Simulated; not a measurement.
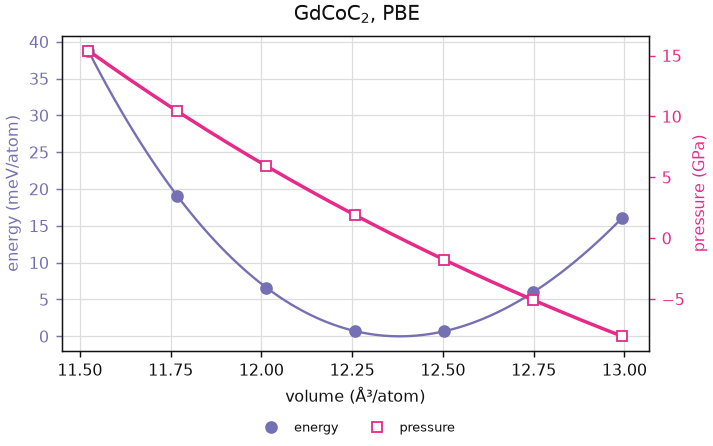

The figure shows the energy and pressure against volume for GdCoC₂, space group Amm2 (No. 38).

Structure:
```
Gd Co C
1.0
     3.64299    0.00000    0.00000
     0.00000    2.24189    3.00195
     0.00000   -2.24189    3.00195
Gd Co C
1 1 2
Cartesian
  0.0000 0.0000 0.0233
  1.8215 0.0000 2.3312
  1.8215 -0.6873 4.1812
  1.8215 0.6873 4.1812
```

Calculation: plane-wave DFT, collinear spins; energies at scaled volumes of the given cell, shape and fractions fixed, counted from the fit's minimum, third-order Birch-Murnaghan fit. Level: PBE, collinear spin.

```tsv
setting	value
k mesh	7×7×7
occupations	Fermi–Dirac
smearing width	0.05 eV
potentials	built-in PAW
wave cutoff	420 eV
density cutoff	1680 eV
```

**Give the fitted equation-of-state parameters.**

A third-order Birch–Murnaghan fit gives V0 = 12.38 Å³/atom, B0 = 185 GPa and B′ = 4.2.

**How does the pressure vary with volume?**

It falls from 15.41 GPa at volume 11.52 Å³/atom to −8.07 GPa at 12.99 Å³/atom, and changes sign near 12.38 Å³/atom.

Keep in mind: the atomic fractions, and in a volume scan the shape, are frozen while scaling, which makes layered, chain and framework solids too stiff.

The computed values:

| volume (Å³/atom) | energy (meV/atom) | pressure (GPa) |
| --- | --- | --- |
| 11.52 | 38.80 | 15.41 |
| 11.77 | 19.10 | 10.43 |
| 12.01 | 6.61 | 5.93 |
| 12.26 | 0.71 | 1.88 |
| 12.50 | 0.69 | −1.78 |
| 12.75 | 5.99 | −5.09 |
| 12.99 | 16.09 | −8.07 |

Run time: the PBE equation of state behind this (4 atoms in its input) took 3.2 min of wall time on 2 threads of Arm Neoverse V1. The host was shared with other jobs. The program was a development build.
